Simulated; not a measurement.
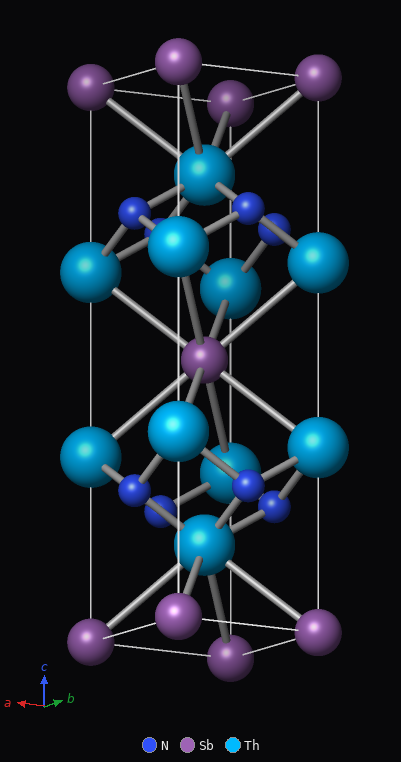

Figure: ball-and-stick view from a general direction. One conventional unit cell is outlined, and atoms on its boundary appear in each equivalent place. Cell: a = 4.055 Å, b = 4.055 Å, c = 13.875 Å, α = 90.00°, β = 90.00°, γ = 90.00°.

Give a description of the structure.

- Composition: Th$_{2}$SbN$_{2}$.
- The structure has I4/mmm (No. 139) symmetry and a body-centred tetragonal lattice.
- Type of structure: ThCr₂Si₂ type.
- Content of the cell: 4 Th, 2 Sb, 4 N (Z = 2).
- Each N atom is coordinated by four Th in a distorted tetrahedral arrangement at about 2.3 Å. Sb is linked to eight Th in a distorted cubic arrangement at about 3.7 Å. Each Th atom is coordinated by four N and four Sb (about 2.3 Å to N, 3.7 Å to Sb).
- The bonds build a three-dimensional framework.

Starting structure: a structure as deposited in the Crystallography Open Database, scaled to 97.0 % of the listed volume. The geometry is the end of a relaxation with the program, DFT, PAW plane waves, PBE.

Run time: the run behind this (5 atoms in its input) took 61 s of wall time on 2 threads of Arm Neoverse V1, with a peak memory of 0.47 GiB. The host was shared, so the time is rough. The program was a development build.
